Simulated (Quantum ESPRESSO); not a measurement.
## Electronic-structure run of HfC (part 2 of 2)

Continued. System: HfC (Fm-3m, 2 atoms in the cell). Method: Kohn-Sham DFT of a periodic cell, AM05, SG15 PBE 1.2, no spin polarisation (Quantum ESPRESSO 7.5); cutoff 1197.3 eV, 10×10×10 k-mesh, fermi-dirac of 0.05 eV. The structure derives from an entry of the Crystallography Open Database.

Geometry of the input (Å; fractional positions):
```
0.0000  2.3250  2.3250
2.3250  0.0000  2.3250
2.3250  2.3250  0.0000
Hf 0.5000  0.5000  0.5000
C  0.0000  0.0000  0.0000
```

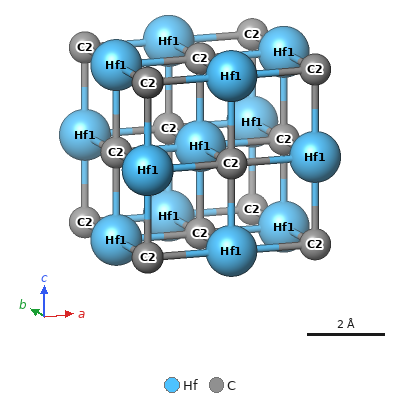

The structure (ball-and-stick view of the cell 4 times as large as that of the calculation, set on its symmetry axes, seen slightly off an axis; atoms are numbered from 1 in the order of the input). An atom can appear more than once, as a periodic image.

Log, continued
```
          k = 0.3536 0.2121-0.2121 (  2379 PWs)   bands (ev):

   -37.2909  -6.3077  -5.8290  -5.8274  12.8948  12.9818  13.0311  13.0329
    13.0776  13.0908  13.0968  14.3030  18.8724  21.0331  21.4143  26.6472
    28.7893  28.8666  32.1882  32.5671  34.5798  37.4746

          k =-0.2828-0.4243 0.4243 (  2370 PWs)   bands (ev):

   -37.2849  -6.3993  -5.8526  -5.8283  12.9070  12.9898  13.0231  13.0249
    13.0795  13.1044  13.1054  15.1316  17.9003  20.8009  20.9512  27.9056
    29.1571  29.4630  31.2760  34.3055  35.0850  36.9406

          k =-0.2121-0.3536 0.3536 (  2368 PWs)   bands (ev):

   -37.2862  -6.3791  -5.8638  -5.8125  12.9054  12.9880  13.0229  13.0288
    13.0794  13.0986  13.1062  14.9545  18.1005  20.8721  20.9652  28.2167
    28.4451  29.2533  31.6773  33.6049  35.1896  37.4708

          k =-0.1414-0.2828 0.2828 (  2373 PWs)   bands (ev):

   -37.2943  -6.2547  -5.8558  -5.7876  12.8814  12.9772  13.0323  13.0413
    13.0777  13.0800  13.0951  14.0083  19.2811  21.1885  21.4666  27.2569
    27.3149  28.8670  31.4853  32.9258  34.1103  37.7720

          k =-0.0707-0.2121 0.2121 (  2363 PWs)   bands (ev):

   -37.3061  -6.0702  -5.8295  -5.7631  12.6580  12.9629  13.0478  13.0569
    13.0585  13.0696  13.0832  13.2130  20.7789  21.8793  22.2205  26.1802
    26.8323  27.7234  29.6272  32.1829  32.9400  37.7433

          k = 0.0000-0.1414 0.1414 (  2359 PWs)   bands (ev):

   -37.3170  -5.8992  -5.7890  -5.7483  12.0285  12.9511  13.0413  13.0485
    13.0550  13.0665  13.0741  13.0813  22.3272  22.8660  23.1009  25.4990
    26.4899  26.5958  28.2589  30.1035  31.8882  36.2886

          k = 0.2828-0.0000 0.0000 (  2365 PWs)   bands (ev):

   -37.3082  -5.9702  -5.8243  -5.8243  12.4608  12.9609  13.0473  13.0473
    13.0624  13.0685  13.0685  13.1281  20.7812  23.4329  23.4329  23.6582
    27.7263  28.2328  28.2328  30.0388  34.0957  37.7515

          k = 0.3536 0.0707-0.0707 (  2364 PWs)   bands (ev):

   -37.2985  -6.1021  -5.8561  -5.8549  12.7994  12.9717  13.0461  13.0471
    13.0548  13.0727  13.0732  13.3621  20.0551  22.2989  22.9599  24.2552
    28.2519  28.9198  29.5185  31.0481  35.1909  38.5250

          k = 0.4243 0.1414-0.1414 (  2374 PWs)   bands (ev):

   -37.2883  -6.2427  -5.8978  -5.8736  12.9072  12.9842  13.0325  13.0339
    13.0603  13.0847  13.0923  13.9593  19.4333  21.3631  22.1895  25.1084
    29.1978  29.5608  30.9902  32.1567  35.3488  36.6009

          k =-0.2121-0.4950 0.4950 (  2356 PWs)   bands (ev):

   -37.2815  -6.3283  -5.9486  -5.8702  12.9249  12.9934  13.0213  13.0260
    13.0634  13.0989  13.1017  14.5837  18.8279  20.9503  21.5365  26.2528
    29.4520  29.6748  32.4471  32.7338  35.0661  36.0419

          k =-0.1414-0.4243 0.4243 (  2364 PWs)   bands (ev):

   -37.2807  -6.3324  -5.9848  -5.8471  12.9252  12.9940  13.0166  13.0290
    13.0644  13.0963  13.1073  14.8508  18.5068  20.9586  21.1576  27.7095
    28.6998  28.9194  32.3352  33.9247  34.5444  37.0956

          k =-0.0707-0.3536 0.3536 (  2372 PWs)   bands (ev):

   -37.2862  -6.2639  -5.9818  -5.8130  12.9141  12.9859  13.0218  13.0403
    13.0642  13.0815  13.1054  14.4795  18.8691  21.1005  21.2027  27.5983
    28.1964  29.1569  30.8838  33.3241  35.1773  37.7246

          k = 0.0000-0.2828 0.2828 (  2371 PWs)   bands (ev):

   -37.2959  -6.1640  -5.9230  -5.7809  12.8686  12.9740  13.0342  13.0541
    13.0647  13.0662  13.0942  13.7533  19.7557  21.3588  21.6373  26.6709
    27.7976  28.9056  29.6952  33.2513  34.0538  38.1692

          k = 0.4243 0.0000-0.0000 (  2377 PWs)   bands (ev):

   -37.2914  -6.1557  -5.8971  -5.8971  12.8784  12.9802  13.0430  13.0430
    13.0442  13.0734  13.0734  13.4535  19.9283  22.7280  23.3790  23.3790
    28.3193  29.7630  29.7630  31.0953  36.0672  37.5443

          k = 0.4950 0.0707-0.0707 (  2371 PWs)   bands (ev):

   -37.2834  -6.2410  -5.9429  -5.9219  12.9421  12.9900  13.0319  13.0338
    13.0430  13.0824  13.0868  13.6671  19.9887  21.8961  23.0706  23.9686
    29.1355  30.1349  30.2729  31.9951  35.2880  36.3069

          k =-0.1414-0.5657 0.5657 (  2362 PWs)   bands (ev):

   -37.2774  -6.2824  -6.0199  -5.9214  12.9595  12.9981  13.0221  13.0263
    13.0448  13.0936  13.0972  14.0075  19.9963  21.1895  22.3900  24.8322
    29.8559  30.0417  31.1107  32.9613  34.0777  36.1095

          k =-0.0707-0.4950 0.4950 (  2352 PWs)   bands (ev):

   -37.2758  -6.2547  -6.1087  -5.8957  12.9549  12.9996  13.0145  13.0288
    13.0474  13.0935  13.1034  14.3961  19.5409  20.9631  21.7442  26.0531
    29.2198  29.5868  32.0894  32.9840  35.0804  36.5663

          k =-0.0000-0.4243 0.4243 (  2353 PWs)   bands (ev):

   -37.2791  -6.2321  -6.1103  -5.8544  12.9385  12.9942  13.0150  13.0363
    13.0523  13.0862  13.1082  14.6376  18.9797  21.0030  21.2946  27.6784
    28.3188  29.1092  31.0038  34.6624  35.0589  37.3387

          k = 0.5657-0.0000 0.0000 (  2369 PWs)   bands (ev):

   -37.2779  -6.2946  -5.9557  -5.9557  12.9969  13.0022  13.0298  13.0311
    13.0311  13.0850  13.0850  13.4910  20.4977  22.1007  23.5735  23.5735
    28.8621  30.4334  30.4334  32.1561  33.8660  36.4461

          k =-0.0707-0.6364 0.6364 (  2368 PWs)   bands (ev):

   -37.2740  -6.3179  -6.0003  -5.9625  13.0017  13.0224  13.0254  13.0256
    13.0309  13.0904  13.0937  13.5542  20.8651  21.6147  23.2737  23.9352
    29.6457  30.3525  30.3798  32.6576  33.0789  36.2206

          k = 0.0000-0.5657 0.5657 (  2348 PWs)   bands (ev):

   -37.2732  -6.2778  -6.0848  -5.9396  12.9922  13.0027  13.0180  13.0269
    13.0353  13.0928  13.0970  13.8978  20.7051  21.0024  22.5189  24.7062
    29.8545  30.1220  31.2145  32.2080  34.1555  36.3887

          k =-0.7071 0.0000 0.0000 (  2346 PWs)   bands (ev):

   -37.2727  -6.3452  -5.9780  -5.9780  13.0035  13.0244  13.0262  13.0262
    13.0895  13.0895  13.0937  13.3451  21.1045  21.8821  23.7008  23.7008
    29.0886  30.4918  30.4918  32.0441  33.1197  36.0510

          k = 0.2828 0.1414 0.0000 (  2355 PWs)   bands (ev):

   -37.3048  -6.0490  -5.8517  -5.7879  12.6647  12.9644  13.0490  13.0523
    13.0597  13.0651  13.0793  13.2171  20.5615  22.3664  22.3958  25.1441
    27.9132  27.9769  28.9793  31.3479  33.9912  38.0882

          k = 0.3536 0.2121-0.0707 (  2371 PWs)   bands (ev):

   -37.2938  -6.1946  -5.9035  -5.8102  12.8803  12.9770  13.0335  13.0461
    13.0645  13.0739  13.0927  13.8108  19.5861  21.4580  21.8186  25.8468
    28.4045  29.0944  30.2874  32.5571  34.7442  37.6931

          k =-0.2828-0.4243 0.5657 (  2371 PWs)   bands (ev):

   -37.2849  -6.3150  -5.9297  -5.8375  12.9148  12.9887  13.0222  13.0323
    13.0679  13.0909  13.1043  14.5746  18.7135  20.9937  21.3371  26.7914
    29.0058  29.3711  31.8954  32.7774  35.2696  36.9645

          k =-0.2121-0.3536 0.4950 (  2370 PWs)   bands (ev):

   -37.2815  -6.3610  -5.9364  -5.8505  12.9200  12.9936  13.0184  13.0264
    13.0687  13.1015  13.1055  14.9477  18.3112  20.9072  21.1117  27.8290
    28.2960  29.5947  32.3256  33.9061  34.4847  37.0361

          k = 0.4243 0.1414-0.0000 (  2365 PWs)   bands (ev):

   -37.2896  -6.1895  -5.9286  -5.8696  12.9011  12.9820  13.0335  13.0438
    13.0510  13.0743  13.0884  13.7008  19.7405  21.8924  22.3927  24.6917
    29.0208  29.5948  29.9304  31.9440  35.7693  36.8806

          k =-0.2121-0.4950 0.6364 (  2362 PWs)   bands (ev):

   -37.2816  -6.2615  -5.9899  -5.8945  12.9370  12.9921  13.0230  13.0336
    13.0504  13.0856  13.1004  14.1357  19.5560  21.2603  21.8872  25.4999
    29.4936  29.8756  30.7288  32.9434  35.4153  35.9842

          k =-0.1414-0.4243 0.5657 (  2367 PWs)   bands (ev):

   -37.2774  -6.2866  -6.0425  -5.8999  12.9451  12.9982  13.0165  13.0276
    13.0518  13.0965  13.1016  14.4938  19.2824  20.9838  21.5326  26.5303
    28.5719  29.9752  32.2998  32.7998  35.1469  36.5825

          k =-0.0707-0.3536 0.4950 (  2363 PWs)   bands (ev):

   -37.2786  -6.2662  -6.0636  -5.8758  12.9399  12.9956  13.0159  13.0324
    13.0528  13.0899  13.1061  14.5942  19.0713  21.0129  21.3257  27.5215
    27.9290  29.6495  31.4497  33.7422  35.3913  37.0653

          k = 0.0000-0.2828 0.4243 (  2372 PWs)   bands (ev):

   -37.2849  -6.2344  -6.0104  -5.8387  12.9216  12.9870  13.0223  13.0423
    13.0556  13.0792  13.1039  14.3187  19.1758  21.2632  21.3251  26.6171
    29.2118  29.2182  30.2960  33.3277  35.4471  37.0923

          k =-0.1414-0.5657 0.7071 (  2374 PWs)   bands (ev):

   -37.2774  -6.2809  -5.9904  -5.9491  12.9765  12.9973  13.0244  13.0319
    13.0356  13.0857  13.0961  13.7564  20.3474  21.5886  22.5294  24.5833
    29.6947  30.0698  30.3901  32.8995  33.8887  36.3503

          k =-0.0707-0.4950 0.6364 (  2364 PWs)   bands (ev):

   -37.2740  -6.2664  -6.0687  -5.9542  12.9826  13.0020  13.0193  13.0273
    13.0357  13.0923  13.0960  14.0034  20.4989  21.1013  21.9558  25.3788
    29.2878  30.3400  30.8745  32.5563  34.6841  36.5630

          k = 0.0000-0.4243 0.5657 (  2351 PWs)   bands (ev):

   -37.2745  -6.1902  -6.1715  -5.9228  12.9662  13.0007  13.0151  13.0301
    13.0406  13.0909  13.1012  14.3386  19.8540  20.9606  21.6070  26.4281
    28.4368  30.1337  31.5153  32.5776  36.1671  37.0852

          k =-0.7071 0.1414 0.0000 (  2370 PWs)   bands (ev):

   -37.2727  -6.3110  -6.0139  -5.9824  13.0035  13.0234  13.0250  13.0255
    13.0272  13.0898  13.0934  13.6463  21.0469  21.4757  22.5008  24.6102
    29.9454  29.9501  30.4968  32.4194  33.6097  36.2734

          k =-0.1414-0.4243 0.7071 (  2364 PWs)   bands (ev):

   -37.2761  -6.2397  -6.0805  -5.9332  12.9614  12.9987  13.0181  13.0323
    13.0399  13.0880  13.1014  14.2715  19.8720  21.1107  21.4750  26.4378
    28.5054  30.2737  30.7573  33.0938  35.6777  36.8136

          k =-0.0707-0.3536 0.6364 (  2354 PWs)   bands (ev):

   -37.2740  -6.2080  -6.1314  -5.9551  12.9715  13.0018  13.0169  13.0286
    13.0374  13.0930  13.0962  14.3218  20.0517  20.9912  21.3722  27.3718
    27.4198  30.3533  31.3646  32.2374  36.9168  36.9631

          k =-0.7071 0.2828 0.0000 (  2362 PWs)   bands (ev):

   -37.2727  -6.2205  -6.1071  -5.9895  12.9898  13.0034  13.0214  13.0275
    13.0284  13.0909  13.0924  14.1296  20.9710  21.0001  21.0721  26.4088
    28.4012  30.5048  30.6767  32.1539  36.1683  37.2012

     the Fermi energy is    23.8083 ev

!    total energy              =    -458.33888088 Ry
     estimated scf accuracy    <          1.1E-11 Ry
     smearing contrib. (-TS)   =      -0.00020851 Ry
     internal energy E=F+TS    =    -458.33867237 Ry

     The total energy is F=E-TS. E is the sum of the following terms:
     one-electron contribution =    -131.06683916 Ry
     hartree contribution      =     100.89504460 Ry
     xc contribution           =     -41.31113860 Ry
     ewald contribution        =    -386.85573921 Ry

     convergence has been achieved in  10 iterations

     Forces acting on atoms (cartesian axes, Ry/au):

     atom    1 type  1   force =     0.00000000    0.00000000    0.00000000
     atom    2 type  2   force =     0.00000000    0.00000000    0.00000000

     Total force =     0.000000     Total SCF correction =     0.000000

     Computing stress (Cartesian axis) and pressure

          total   stress  (Ry/bohr**3)                   (kbar)     P=      -68.55
  -0.00046601  -0.00000000  -0.00000000          -68.55       -0.00       -0.00
  -0.00000000  -0.00046601  -0.00000000           -0.00      -68.55       -0.00
  -0.00000000  -0.00000000  -0.00046601           -0.00       -0.00      -68.55

=------------------------------------------------------------------------------=
   JOB DONE.
=------------------------------------------------------------------------------=
```

File pp_density.out
```
This program is part of the open-source Quantum ESPRESSO suite
     for quantum simulation of materials; please cite
         "P. Giannozzi et al., J. Phys.:Condens. Matter 21 395502 (2009);
         "P. Giannozzi et al., J. Phys.:Condens. Matter 29 465901 (2017);
         "P. Giannozzi et al., J. Chem. Phys. 152 154105 (2020);
          URL
     in publications or presentations arising from this work. More details at

     ./tmp/pwscf.save/

     WARNING: libxc functional with ID  120 depends
      on external parameters: check the user_guide of
      QE if you need to modify them or to check their
      default values.

     WARNING: libxc functional with ID  135 depends
      on external parameters: check the user_guide of
      QE if you need to modify them or to check their
      default values.

     IMPORTANT: XC functional enforced from input :
     Exchange-correlation= XC-000I-000I-120L-135L-000I-000I
                           (   0   0 120 135   0   0   0)
     Any further DFT definition will be discarded
     Please, verify this is what you really want

     G-vector sticks info
     --------------------
     sticks:   dense  smooth     PW     G-vecs:    dense   smooth      PW
     Sum         931     931    283                18907    18907    3119

     Using Slab Decomposition

     Calling punch_plot, plot_num =   0
     Writing data to file  density.dat
     Reading data from file  density.dat

     Writing data to be plotted to file density.cube
     Plot Type: 3D                     Output format: Gaussian cube

=------------------------------------------------------------------------------=
   JOB DONE.
=------------------------------------------------------------------------------=
```

File pp_potential.out
```
This program is part of the open-source Quantum ESPRESSO suite
     for quantum simulation of materials; please cite
         "P. Giannozzi et al., J. Phys.:Condens. Matter 21 395502 (2009);
         "P. Giannozzi et al., J. Phys.:Condens. Matter 29 465901 (2017);
         "P. Giannozzi et al., J. Chem. Phys. 152 154105 (2020);
          URL
     in publications or presentations arising from this work. More details at

     ./tmp/pwscf.save/

     WARNING: libxc functional with ID  120 depends
      on external parameters: check the user_guide of
      QE if you need to modify them or to check their
      default values.

     WARNING: libxc functional with ID  135 depends
      on external parameters: check the user_guide of
      QE if you need to modify them or to check their
      default values.

     IMPORTANT: XC functional enforced from input :
     Exchange-correlation= XC-000I-000I-120L-135L-000I-000I
                           (   0   0 120 135   0   0   0)
     Any further DFT definition will be discarded
     Please, verify this is what you really want

     G-vector sticks info
     --------------------
     sticks:   dense  smooth     PW     G-vecs:    dense   smooth      PW
     Sum         931     931    283                18907    18907    3119

     Using Slab Decomposition

     Calling punch_plot, plot_num =  11
     Writing data to file  potential.dat
     Reading data from file  potential.dat

     Writing data to be plotted to file potential.cube
     Plot Type: 3D                     Output format: Gaussian cube

=------------------------------------------------------------------------------=
   JOB DONE.
=------------------------------------------------------------------------------=
```

File pp_elf.out
```
This program is part of the open-source Quantum ESPRESSO suite
     for quantum simulation of materials; please cite
         "P. Giannozzi et al., J. Phys.:Condens. Matter 21 395502 (2009);
         "P. Giannozzi et al., J. Phys.:Condens. Matter 29 465901 (2017);
         "P. Giannozzi et al., J. Chem. Phys. 152 154105 (2020);
          URL
     in publications or presentations arising from this work. More details at

     ./tmp/pwscf.save/

     WARNING: libxc functional with ID  120 depends
      on external parameters: check the user_guide of
      QE if you need to modify them or to check their
      default values.

     WARNING: libxc functional with ID  135 depends
      on external parameters: check the user_guide of
      QE if you need to modify them or to check their
      default values.

     IMPORTANT: XC functional enforced from input :
     Exchange-correlation= XC-000I-000I-120L-135L-000I-000I
                           (   0   0 120 135   0   0   0)
     Any further DFT definition will be discarded
     Please, verify this is what you really want

     G-vector sticks info
     --------------------
     sticks:   dense  smooth     PW     G-vecs:    dense   smooth      PW
     Sum         931     931    283                18907    18907    3119

     Using Slab Decomposition

     Calling punch_plot, plot_num =   8
     Message from routine do_elf_kin:
     elf/kin + US not fully implemented
     Writing data to file  elf.dat
     Reading data from file  elf.dat

     Writing data to be plotted to file elf.cube
     Plot Type: 3D                     Output format: Gaussian cube

=------------------------------------------------------------------------------=
   JOB DONE.
=------------------------------------------------------------------------------=
```

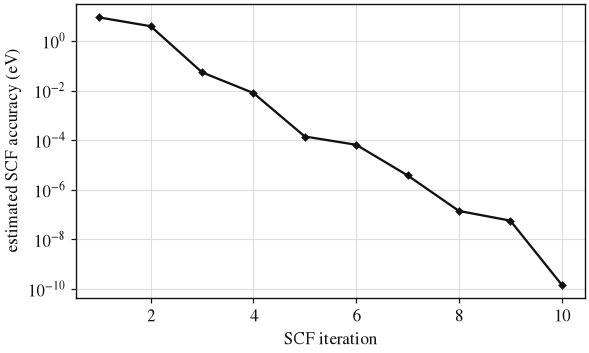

Convergence of the self-consistent field: estimated SCF accuracy against the iteration. The field takes 10 iterations in all.

Run time: the AM05 band structure behind this (2 atoms in its input) took 89 s on one thread of Arm Neoverse V2. The host was shared with other jobs.
